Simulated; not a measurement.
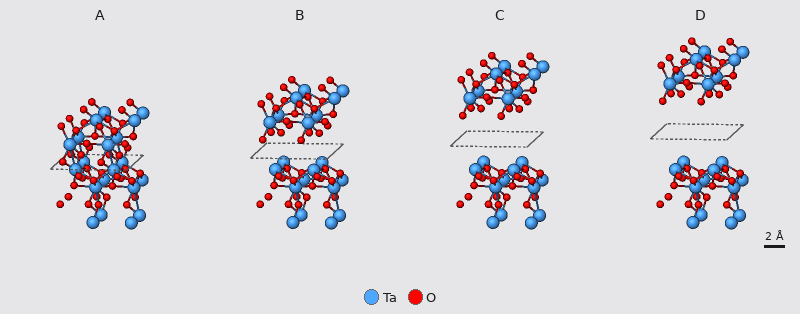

Frames of a one-coordinate scan of solid Ta₂O₅ (C2). Style: ball-and-stick. Shown: the layers on both sides of the dashed plane, from the side, nearly along that plane.

These are results of DFT PBEsol, scalar-relativistic, plane waves, PAW, not measurements. Set-up: plane-wave cutoff 420 eV; k-point mesh 7 × 7 × 3; occupations gaussian; smearing width 0.05 eV; no spin polarisation. Energies (free energies at the smearing named) are counted from the relaxed crystal.

Which coordinate changes from frame to frame?

Answer. The crystal is pulled apart rigidly along the normal of the (0 0 1) plane of the conventional cell, at a cut between a plane of O/Ta below and one of O above, 1.27 Å apart. In the frames the opening is −0.30 Å (A), 2.00 Å (B), 4.50 Å (C), 6.00 Å (D). One cut stands in each cell, which starts 10.2 Å high; nothing is relaxed, and the dashed outline marks the cut. Their energies are 2.5 J/m², 9.0 J/m², 10.0 J/m², 10.1 J/m².

Run times: 11 of the runs behind this (PBEsol single point; inputs of 14 atoms) needed 23 to 93 s of wall time each (median 45 s), on 2 threads of Intel Xeon Platinum 8488C (Sapphire Rapids). The hosts were shared with other jobs. The program was a development build.
